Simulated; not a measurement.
# Geometry relaxation of TiO

System: TiO (P-6m2, 2 atoms in the cell).
Method: DFT r2SCAN, scalar-relativistic, plane waves, PAW, no spin polarisation.

The structure derives from an entry of the Crystallography Open Database. Figures and captions count atoms from 1; the log counts them from 0 in places.

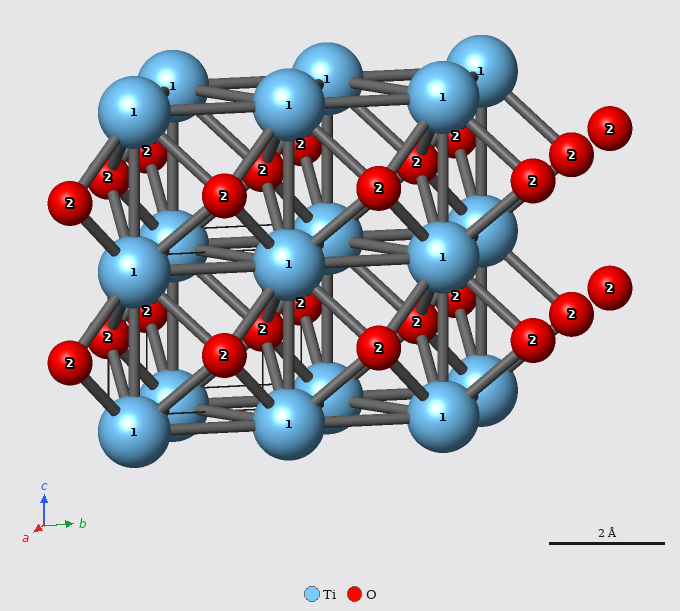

Figure 1. The starting structure (ball-and-stick view of the cell of the calculation, repeated 2 × 3 × 2, seen slightly off an axis; atoms are numbered from 1 in the order of the input).

Results in brief

| quantity | value |
| --- | --- |
| outcome | converged |
| space group (tolerance 0.01 Å) | P-6m2 (187) |
| electrons treated | 18 |
| free energy | −3075.8030 eV |
| Fermi energy | 17.298 eV |
| gap on the k-point mesh | none (metallic) |
| pressure | −0.02 GPa |
| final volume | 19.19 Å³ |
| largest force (length of the vector) at the end | under 0.001 eV/Å |
| final cell | a = 2.804 Å, b = 2.804 Å, c = 2.819 Å, α = 90.00°, β = 90.00°, γ = 120.00° |
| hardware | 1 thread of Intel Xeon @ 2.50GHz (Skylake/Cascade Lake), 189 GiB of memory available, shared host |
| wall time | 1.9 min |
| peak memory | 0.52 GiB |

The input
```yaml
crystal:
  lattice:
    - [2.8016567583, 0.0, 0.0]
    - [-1.4008283791, 2.4263059254, 0.0]
    - [0.0, 0.0, 2.8220964048]
  atoms:
    - { symbol: Ti, position: [0.6666666667, 0.3333333333, 0.0] }
    - { symbol: O, position: [0.0, 0.0, 0.5] }
basis:
  ecutwfc: 500
kpoints:
  mp_grid: { grid: [18, 18, 14] }
hamiltonian:
  xc: r2scan
scf:
  occupations: { method: gaussian, width: 0.1 }
output:
  forces: true
  stress: true
  eigenvalues: true
  write_density: true
  write_potential: true
  elf: true
  volumetric_format: npy
relax:
  adjacent_minimum: "off"
  f_tol: 0.005
  max_steps: 80
  cell: { stress_tol: 0.05 }
```

Command:
```bash
dft run input.yaml --threads 1 --pin off --max-ram 2560MiB --backend cpu --events-out ev --progress --plain --runs-dir out
```

What the program printed
```
Engine: dft, x86_64-unknown-linux-gnu
Pseudopotentials: kind: paw
Pseudopotential: Ti, paw, valence charge 12, recommended cutoff 500 eV (meta_gga), Ti.paw
Pseudopotential: O, paw, valence charge 6, recommended cutoff 500 eV (meta_gga), O.paw
Functional definition: r2SCAN
  parameter k0 = 0.174
  parameter k1 = 0.065
  parameter a1 = 4.9479
  exchange = r2scan_x(k0 = k0, k1 = k1, a1 = a1)
  correlation = r2scan_c
Crystal: 2 atoms, lattice volume = 19.184 Å³
Basis set: ecut = 500 eV, 479 PW (Γ), exchange–correlation on 96×96×96 points (64 copies of the dense FFT grid, shifted against one another)
Bands: 13, of which v1, the nominal top of the filled ones, is band 9 counted from 1 (8 counted from 0)
Symmetry: 12 space group operations
Space group: P-6m2 (ITA 187), of the structure as read, at distance tolerance 2.7e-5 Å
k-points: 296 of 4536 (time reversal used)
Non-local potential: Ti, projectors of the file, l = 0: 3, l = 1: 2, l = 2: 3, l = 3: 1
Non-local potential: O, projectors of the file, l = 0: 2, l = 1: 2, l = 2: 1
PAW form: soft (Blöchl's): semilocal exchange-correlation on the pseudo side does not see the compensation charge
PAW frozen core: Ti, regenerated for the run's functional (the file was generated under x = pbe(κ = 0.804, μ = 0.2195149727645171), c = pbe(β = 0.06672455060314922))
PAW frozen core: O, regenerated for the run's functional (the file was generated under x = pbe(κ = 0.804, μ = 0.2195149727645171), c = pbe(β = 0.06672455060314922))
PAW one-centre angular grid: Ti, 590 points (default); XC on 160 Gauss nodes
PAW one-centre angular grid: O, 302 points (default); XC on 160 Gauss nodes
Initial density: superposition of atomic densities (neutral atoms: chi_scale 0, normalization atom), corrected by the library's trained network
Initial wavefunctions: pseudopotential atomic-orbital guess
Functional: x = r2scan, c = r2scan; τ floored in thin density (d = 2e-4 eV/Å³)
SCF iter   1: F=—  HF=-3075.679293 eV  |F-HF|=—  |Δ(HF+E_count)|=         —  Δρ=2.35e-2  dr2=9.26e-2  dr2_τ=9.88e-2  ethr=1.77e-3  ⟨swp⟩=4.8  Hψ=19633  notcnv=0
preconditioner: auto → none  [metal: Δε(μ)=0.025 eV  Ē_g=11.760 eV  σ=0.100 eV  W_gap=0.14  n_scr=8 (ndim 8)  ℏωp=26.8 eV  f_vac=0.000  D(μ)=0.04/eV (n_scr^D=0)  sad-step TF]
SCF iter   2: F=—  HF=-3075.800708 eV  |F-HF|=—  |Δ(HF+E_count)|=   1.21e-1  Δρ=1.03e-2  dr2=1.31e-2  dr2_τ=1.57e-3  ethr=5.15e-4  ⟨swp⟩=2.7  Hψ=8926  notcnv=0
SCF iter   3: F=—  HF=-3075.802487 eV  |F-HF|=—  |Δ(HF+E_count)|=   1.78e-3  Δρ=3.20e-3  dr2=7.80e-4  dr2_τ=1.37e-4  ethr=7.28e-5  ⟨swp⟩=2.0  Hψ=4848  notcnv=0
SCF iter   4: F=—  HF=-3075.803003 eV  |F-HF|=—  |Δ(HF+E_count)|=   5.17e-4  Δρ=1.20e-3  dr2=2.34e-4  dr2_τ=2.00e-5  ethr=4.33e-6  ⟨swp⟩=2.0  Hψ=5342  notcnv=0
SCF iter   5: F=—  HF=-3075.802954 eV  |F-HF|=—  |Δ(HF+E_count)|=   4.95e-5  Δρ=2.28e-4  dr2=4.43e-6  dr2_τ=4.40e-7  ethr=1.30e-6  ⟨swp⟩=2.0  Hψ=4960  notcnv=0
SCF iter   6: F=—  HF=-3075.802957 eV  |F-HF|=—  |Δ(HF+E_count)|=   2.80e-6  Δρ=4.44e-5  dr2=2.98e-7  dr2_τ=1.36e-8  ethr=2.46e-8  ⟨swp⟩=2.4  Hψ=6236  notcnv=0
SCF iter   7: F=-3075.802957 eV  HF=-3075.802957 eV  |F-HF|=1.02e-8  |Δ(HF+E_count)|=   5.71e-8  Δρ=9.64e-6  dr2=1.58e-8  dr2_τ=6.17e-10  ethr=5.56e-10  ⟨swp⟩=8.8  Hψ=23488  notcnv=0
SCF 1 converged in 7 iterations: F = -3075.802957 eV  dr2 = 1.58e-8
  greatest PAW one-centre occupation: 1.003 electrons in one spin orbital (limit 2), on the Ti atom at site 0 (counted from 0), in its partial waves of l = 1
relax step   1: F+E_penalty+E_count = -3075.80295659 eV  Δ(F+E_penalty+E_count) = +0.000e0 eV  max|allowed force component| = 2.244e-16 eV/Å  Δτ_max = 0.0000 Å  P = -0.031 GPa  Ω = 19.184 Å³  (7 SCF iters, dr2 threshold 1.00e-7 eV, accepted)
Crystal: 2 atoms, lattice volume = 19.193 Å³
Initial density: handed on by an earlier stage of this run
Initial wavefunctions: those handed on with the density
iter 1 solved again at ethr=2.09e-7 eV; its pass at ethr=3.10e-3 eV (dr2=3.76e-5 eV) is discarded
SCF iter   1: F=—  HF=-3075.802963 eV  |F-HF|=—  |Δ(HF+E_count)|=         —  Δρ=5.02e-4  dr2=4.08e-5  dr2_τ=7.46e-5  ethr=2.09e-7  ⟨swp⟩=2.0  Hψ=22288  notcnv=0
preconditioner: auto → none  [metal: Δε(μ)=0.028 eV  Ē_g=11.435 eV  σ=0.100 eV  W_gap=0.16  n_scr=8 (ndim 8)  ℏωp=26.8 eV  f_vac=0.000  D(μ)=0.04/eV (n_scr^D=0)]
SCF iter   2: F=—  HF=-3075.802998 eV  |F-HF|=—  |Δ(HF+E_count)|=   3.49e-5  Δρ=1.87e-4  dr2=4.11e-6  dr2_τ=7.29e-7  ethr=2.09e-7  ⟨swp⟩=2.0  Hψ=6068  notcnv=0
SCF iter   3: F=—  HF=-3075.802999 eV  |F-HF|=—  |Δ(HF+E_count)|=   1.15e-6  Δρ=1.38e-4  dr2=2.76e-6  dr2_τ=3.71e-7  ethr=2.29e-8  ⟨swp⟩=2.9  Hψ=6462  notcnv=0
SCF iter   4: F=-3075.802999 eV  HF=-3075.802999 eV  |F-HF|=1.32e-7  |Δ(HF+E_count)|=   3.21e-7  Δρ=4.31e-5  dr2=9.65e-8  dr2_τ=2.21e-8  ethr=1.11e-9  ⟨swp⟩=6.6  Hψ=22106  notcnv=0
SCF 2 converged in 4 iterations: F = -3075.802999 eV  dr2 = 9.65e-8
relax step   2: F+E_penalty+E_count = -3075.80299902 eV  Δ(F+E_penalty+E_count) = -4.244e-5 eV  max|allowed force component| = 7.864e-17 eV/Å  Δτ_max = 0.0000 Å  P = -0.102 GPa  Ω = 19.193 Å³  energy of the carried Pulay correction = -5.574e-6 eV  (4 SCF iters, dr2 threshold 2.00e-7 eV, accepted)
Crystal: 2 atoms, lattice volume = 19.186 Å³
iter 1 solved again at ethr=2.11e-8 eV; its pass at ethr=3.10e-3 eV (dr2=3.80e-6 eV) is discarded
SCF iter   1: F=—  HF=-3075.803017 eV  |F-HF|=—  |Δ(HF+E_count)|=         —  Δρ=1.51e-4  dr2=4.11e-6  dr2_τ=9.95e-6  ethr=2.11e-8  ⟨swp⟩=2.0  Hψ=22261  notcnv=0
preconditioner: auto → none  [metal: Δε(μ)=0.030 eV  Ē_g=11.438 eV  σ=0.100 eV  W_gap=0.17  n_scr=8 (ndim 8)  ℏωp=26.8 eV  f_vac=0.000  D(μ)=0.04/eV (n_scr^D=0)]
SCF iter   2: F=—  HF=-3075.803022 eV  |F-HF|=—  |Δ(HF+E_count)|=   5.80e-6  Δρ=4.30e-5  dr2=2.98e-7  dr2_τ=5.42e-8  ethr=2.11e-8  ⟨swp⟩=2.0  Hψ=6074  notcnv=0
SCF iter   3: F=—  HF=-3075.803023 eV  |F-HF|=—  |Δ(HF+E_count)|=   3.01e-8  Δρ=3.49e-5  dr2=1.89e-7  dr2_τ=2.51e-8  ethr=7.88e-10  ⟨swp⟩=9.4  Hψ=24684  notcnv=0
SCF iter   4: F=-3075.803022 eV  HF=-3075.803022 eV  |F-HF|=3.25e-9  |Δ(HF+E_count)|=   3.23e-8  Δρ=9.56e-6  dr2=7.05e-9  dr2_τ=1.59e-9  ethr=7.88e-10  ⟨swp⟩=7.9  Hψ=19506  notcnv=0
SCF 3 converged in 4 iterations: F = -3075.803022 eV  dr2 = 7.05e-9
relax step   3: F+E_penalty+E_count = -3075.80302250 eV  Δ(F+E_penalty+E_count) = -2.348e-5 eV  max|allowed force component| = 1.989e-16 eV/Å  Δτ_max = 0.0000 Å  P = -0.023 GPa  Ω = 19.186 Å³  energy of the carried Pulay correction = +1.959e-7 eV  (4 SCF iters, dr2 threshold 1.42e-7 eV, accepted)
Initial wavefunctions: pseudopotential atomic-orbital guess (no wavefunctions were taken with the density)
iter 1 solved again at ethr=1.44e-9 eV; its pass at ethr=3.10e-3 eV (dr2=2.59e-7 eV) is discarded
SCF iter   1: F=—  HF=-3075.803022 eV  |F-HF|=—  |Δ(HF+E_count)|=         —  Δρ=1.09e-5  dr2=7.50e-9  dr2_τ=5.93e-9  ethr=1.44e-9  ⟨swp⟩=3.2  Hψ=29888  notcnv=0
preconditioner: auto → none  [metal: Δε(μ)=0.032 eV  Ē_g=11.438 eV  σ=0.100 eV  W_gap=0.18  n_scr=8 (ndim 8)  ℏωp=26.8 eV  f_vac=0.000  D(μ)=0.04/eV (n_scr^D=0)]
SCF iter   2: F=—  HF=-3075.803022 eV  |F-HF|=—  |Δ(HF+E_count)|=   5.17e-9  Δρ=6.16e-6  dr2=3.09e-9  dr2_τ=5.88e-10  ethr=4.17e-11  ⟨swp⟩=2.0  Hψ=5189  notcnv=0
SCF iter   3: F=—  HF=-3075.803022 eV  |F-HF|=—  |Δ(HF+E_count)|=   1.39e-9  Δρ=3.85e-6  dr2=1.75e-9  dr2_τ=3.06e-10  ethr=1.72e-11  ⟨swp⟩=2.0  Hψ=5335  notcnv=0
SCF iter   4: F=-3075.803022 eV  HF=-3075.803022 eV  |F-HF|=1.50e-11  |Δ(HF+E_count)|=  1.41e-10  Δρ=3.55e-7  dr2=6.98e-12  dr2_τ=1.65e-12  ethr=1.00e-12  ⟨swp⟩=4.6  Hψ=18207  notcnv=0
SCF 4 converged in 4 iterations: F = -3075.803022 eV  dr2 = 6.98e-12
relax step   4: F+E_penalty+E_count = -3075.80302183 eV  Δ(F+E_penalty+E_count) = +6.653e-7 eV  max|allowed force component| = 1.989e-16 eV/Å  Δτ_max = 0.0000 Å  P = -0.023 GPa  Ω = 19.186 Å³  stress off target by 3.14e-2 GPa  SCF on the basis re-selected at this cell (its energy is not comparable with the rows above)  (4 SCF iters)
```

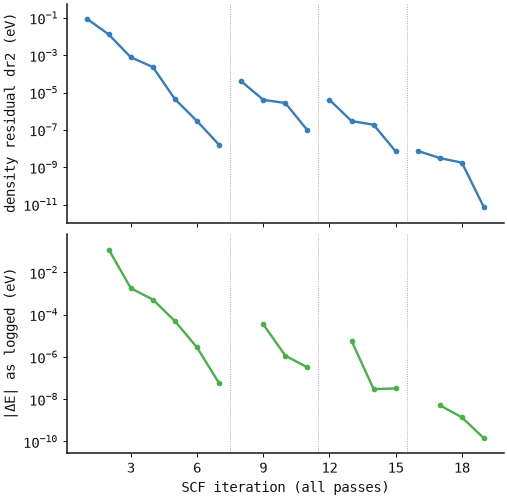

Figure 2. Convergence of the self-consistent field: density residual dr2 and size of the energy change against the SCF iteration. The dotted lines part the SCF passes of the relaxation: geometry steps, rejected trials and re-solves on a re-selected basis. The passes take 7, 4, 4 and 4 iterations.

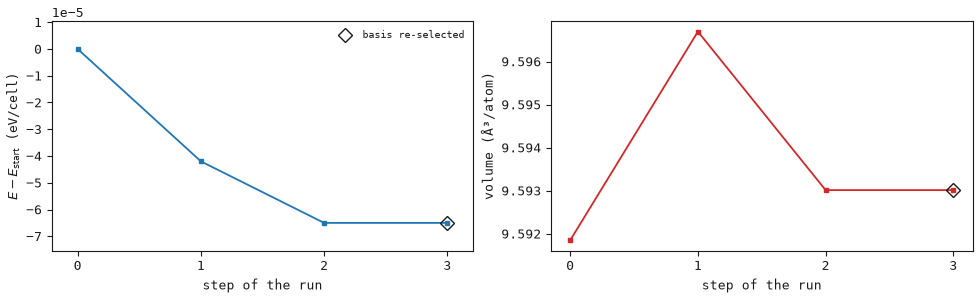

Figure 3. Progress of the relaxation, step by step (the first geometry is step 0 here and step 1 in the log). After 2 geometry steps the energy has fallen by 0.1 meV per cell of the calculation. All forces vanish by symmetry, so only the cell relaxes. Pressure: −0.03 GPa at the start and −0.02 GPa at the end. No atom moves by more than 0.005 Å relative to the cell. The space group stays P-6m2 (No. 187). A last SCF at the same geometry on a re-selected plane-wave basis shifts the energy by next to nothing (0.0 meV per cell of the calculation).

```
basis re-selected at this cell: Δ(F+E_penalty+E_count) = +6.653e-7 eV, ΔP = -0.000 GPa vs the last step (what re-selecting the basis moved, of the pressure what is left beyond the Pulay correction that the steps carried, after the strain that the cell walked since its last selection, with what the two solves' SCF thresholds leave and, on support functions, any second-order correction that the steps lacked; it is no measure of the basis error at this ecutwfc). This SCF's stress stands 3.14e-2 GPa from its target on what of the cell is left free (relax.cell.stress_tol is 5.00e-2 GPa) and its largest allowed force component is 1.99e-16 eV/Å (relax.f_tol is 5.00e-3 eV/Å): within both
SCF converged after 4 iterations
Free energy (F): -3075.803022 eV
Harris-Foulkes:  -3075.803022 eV  (|F-HF|=1.50e-11)
Internal energy: -3075.802832 eV  (E = F + TS)
E sigma→0 (E₀):  -3075.802927 eV
Entropy (-TS):   -0.000190 eV (-0.095 meV/atom)
Fermi energy:    17.297950 eV
--- Per-component energies (eV) ---
  E_band       = -113.164750
  E_kinetic    = 454.011591
  E_local      = -897.054246  (includes V_loc(G=0)·N_el)
  E_nonlocal   = 55.120542
  E_hartree    = 359.046652
  E_xc         = -168.422931
  E_vxc        = -241.100581  (∫ρ·V_xc dr)
  E_paw        = -1217.405561  (= ΣΔE_a)
  E_vpaw       = -217.992338  (= ΣTr[D̂ρ^β])
  E_aug_tail   = 0.001186  (compensation charges beyond the density's cutoff)
  E_vtau       = 15.755793  (kinetic-family band-sum trace: ∫τ·v_τ [+ j·A + Jᵃ·Aᵃ] dr)
  E_ewald      = -1660.814666
  E_core_change = -0.285398  (= ΣΔE_core)
  E_smearing   = -0.000190  (= −TS)
  E_closure    = -0.000000  (closes the sum)
  Σ components = -3075.803022   (vs F -3075.803022, Δ=0.00e0)
--- Forces (eV/Å), atoms counted from 1 ---
  atom   1  Ti    -0.00000000     0.00000000     0.00000000
  atom   2  O      0.00000000    -0.00000000     0.00000000
  max |Σ_I F_I| component: 2.68e-16 eV/Å
--- Stress (GPa, compression-positive) ---
       -0.018955      -0.000000       0.000000
       -0.000000      -0.018955      -0.000000
        0.000000      -0.000000      -0.031387
  P = ⅓ Tr σ = -0.0231 GPa (-0.231 kbar)
--- Band table (eV; the first three rows and the last of 296) ---
  k-point 0: bands = ["-42.9235", "-18.0241", "-17.6868", "-17.6868", "-6.0396", "11.2412", "11.2412", "11.4276", "14.1445", "18.9848", "18.9848", "19.2788", "19.6532"]
  k-point 1: bands = ["-42.9200", "-18.0622", "-17.6842", "-17.6842", "-5.9789", "11.0910", "11.2608", "11.2608", "14.4404", "18.7594", "18.7594", "19.4493", "19.7895"]
  k-point 2: bands = ["-42.9101", "-18.1677", "-17.6771", "-17.6771", "-5.8081", "10.3484", "11.3155", "11.3155", "15.0901", "18.3524", "18.3524", "19.9308", "19.9437"]
  k-point 295: bands = ["-42.7034", "-18.3943", "-18.1901", "-18.1477", "-4.8559", "8.1902", "9.0687", "10.5778", "16.7922", "19.4481", "19.9397", "20.7896", "21.3544"]
--- Relaxed structure (3 steps of the walk, 3 accepted, 1 SCFs on fresh bases) ---
  F+E_penalty+E_count = -3075.80302183 eV   max|allowed force component| = 1.989e-16 eV/Å   (the final SCF, on the basis selected at the relaxed cell)
  cell:  # Å, volume = 19.1860 Å³
    - [2.8035559924577114, -2.888712778137461e-11, 0.0]
    - [-1.401777996203839, 2.427950710414916, 0.0]
    - [0.0, 0.0, 2.818616049036019]
  atoms:
    - { symbol: Ti, position: [0.6666666666666666, 0.3333333333333333, 0.0] }
    - { symbol: O, position: [-2.7755575615628914e-17, -5.3976390548119964e-33, 0.5] }
```

Trajectory as extended XYZ (Å, eV, eV/Å), 4 frames, from step=1 to step=4
```
2
Lattice="2.8017 0.0000 0.0000 -1.4008 2.4263 0.0000 0.0000 0.0000 2.8221" Properties=species:S:1:pos:R:3:forces:R:3 step=1 energy=-3075.80296 pressure_GPa=-0.03
Ti    1.4008    0.8088    0.0000    0.0000   0.0000   0.0000
O     0.0000    0.0000    1.4110    0.0000   0.0000   0.0000
2
Lattice="2.8048 0.0000 0.0000 -1.4024 2.4290 0.0000 0.0000 0.0000 2.8172" Properties=species:S:1:pos:R:3:forces:R:3 step=2 energy=-3075.80300 pressure_GPa=-0.10
Ti    1.4024    0.8097    0.0000    0.0000   0.0000   0.0000
O     0.0000    0.0000    1.4086    0.0000   0.0000   0.0000
2
Lattice="2.8036 0.0000 0.0000 -1.4018 2.4280 0.0000 0.0000 0.0000 2.8186" Properties=species:S:1:pos:R:3:forces:R:3 step=3 energy=-3075.80302 pressure_GPa=-0.02
Ti    1.4018    0.8093    0.0000    0.0000   0.0000   0.0000
O     0.0000    0.0000    1.4093    0.0000   0.0000   0.0000
2
Lattice="2.8036 0.0000 0.0000 -1.4018 2.4280 0.0000 0.0000 0.0000 2.8186" Properties=species:S:1:pos:R:3:forces:R:3 step=4 energy=-3075.80302 pressure_GPa=-0.02
Ti    1.4018    0.8093    0.0000    0.0000   0.0000   0.0000
O     0.0000    0.0000    1.4093    0.0000   0.0000   0.0000
```

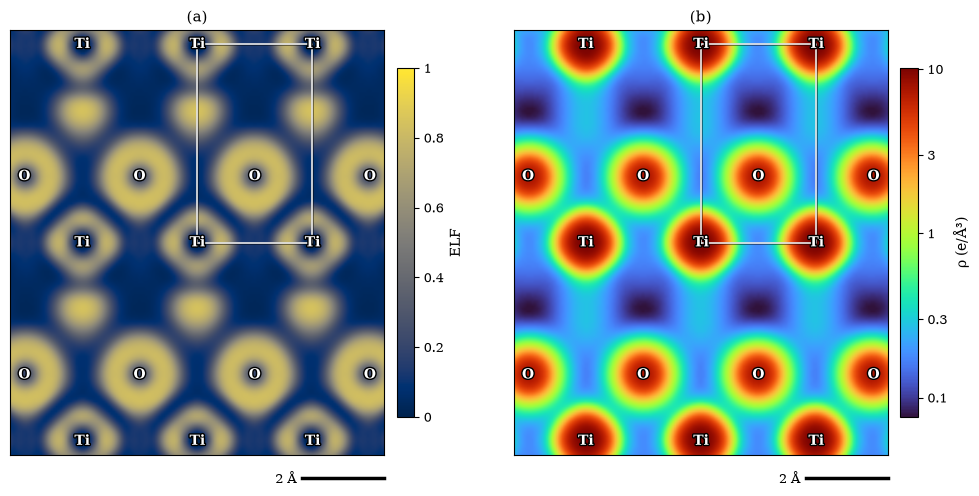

Figure 4. (a) electron localisation function; (b) valence charge density (pseudo) on the (110) plane of the conventional cell. The section cuts through Ti and O sites. Ti–O (2.15 Å): ρ at the midpoint is about 0.41 e/Å³; the ELF is about 0.10 at the midpoint (no shared pair; the contact is polar). Ti–Ti (2.82 Å): the density is about 0.18 e/Å³ at the midpoint; the ELF is about 0.10 at the midpoint (no shared electron pair). Away from the nuclei the density in this plane falls to 0.08 e/Å³ at its lowest. The strong features right at Ti lie inside the PAW spheres (semicore, d or f shells) and say nothing about bonding. In a PAW calculation such maps are meaningful between the atoms, not at the nuclei.

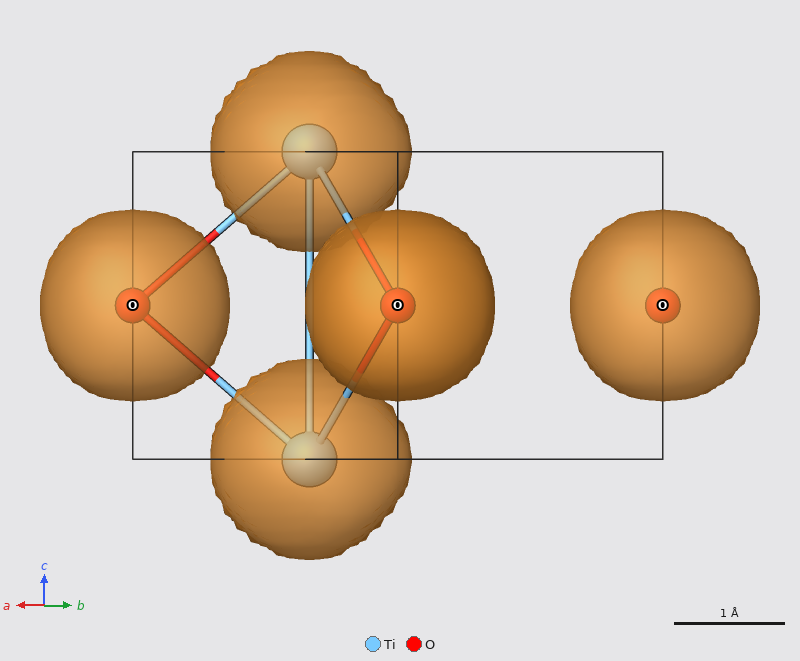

Figure 5. Isosurface of the valence electron density at 0.6 e/Å³ (orange), seen along [110]. Sticks mark near contacts. The outline is the cell set on symmetry axes. At this value the density breaks into separate islands; it holds about 80 % of the electrons treated as valence (semicore included). It is pinched off along the Ti–O (2.15 Å) and Ti–Ti (2.80 Å) contacts. On the grid the lowest density along these lines, outside the cores, is 0.41 e/Å³ (Ti–O, 2.15 Å) and 0.23 e/Å³ (Ti–Ti, 2.80 Å).
